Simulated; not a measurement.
System: CrO₂, space group Pnnm (No. 58).

The given structure:
```yaml
crystal:
  lattice:
    - [4.44805, 0.00000, 0.00000]
    - [0.00000, 4.52924, 0.00000]
    - [0.00000, 0.00000, 2.98596]
  atoms:
    - { symbol: Cr, position: [0.50000, 0.50000, 0.50000] }
    - { symbol: Cr, position: [0.00000, 0.00000, 0.00000] }
    - { symbol: O, position: [0.79297, 0.18982, 0.50000] }
    - { symbol: O, position: [0.20703, 0.81018, 0.50000] }
    - { symbol: O, position: [0.70703, 0.68982, 0.00000] }
    - { symbol: O, position: [0.29297, 0.31018, 0.00000] }
```

Method: several magnetic starts of one crystal ranked with cell and atoms relaxed in each order, signs over the magnetic atoms (u up, d down); plane-wave DFT of a periodic cell. Level: PBE.

- cell charge: 0 e
- exact exchange fraction: 0
- potentials: PAW default
- wave cutoff: 420 eV
- k mesh: 8x8x12
- k shift: none
- occupation rule: Gaussian
- occupation width: 0.1 eV

Key: 1 = non-magnetic; 2 = ferromagnetic; 3 = antiferromagnetic (signs ud).

Predict the energy above the lowest of each magnetic start.

Among these starts the lowest is no. 2; the next, no. 3, is 52 meV/atom higher. In rising order: no. 2 (0), no. 3 (52), no. 1 (150), in meV/atom. The largest site moment, in μB, is 0.000 for no. 1, 1.749 for no. 2 and 1.542 for no. 3. The final order is non-magnetic for no. 1, ferromagnetic for no. 2 and antiferromagnetic for no. 3.

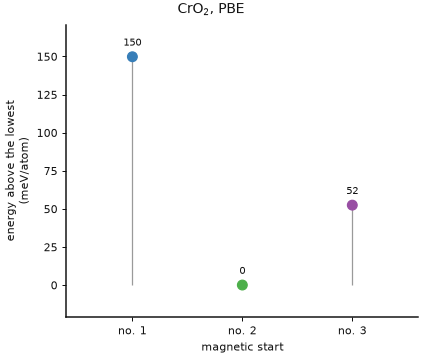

Run times: 3 timed runs behind this (PBE cell relaxation; inputs of 6 atoms) needed 2.9 to 8.6 min of wall time each, on one thread of Arm Neoverse V1. Launch command: `dft run input.yaml --threads 1 --pin off --max-ram 2560MiB --backend cpu --events-out ev --progress --plain --runs-dir out`. The hosts were shared, so the times are rough. The program was a development build.
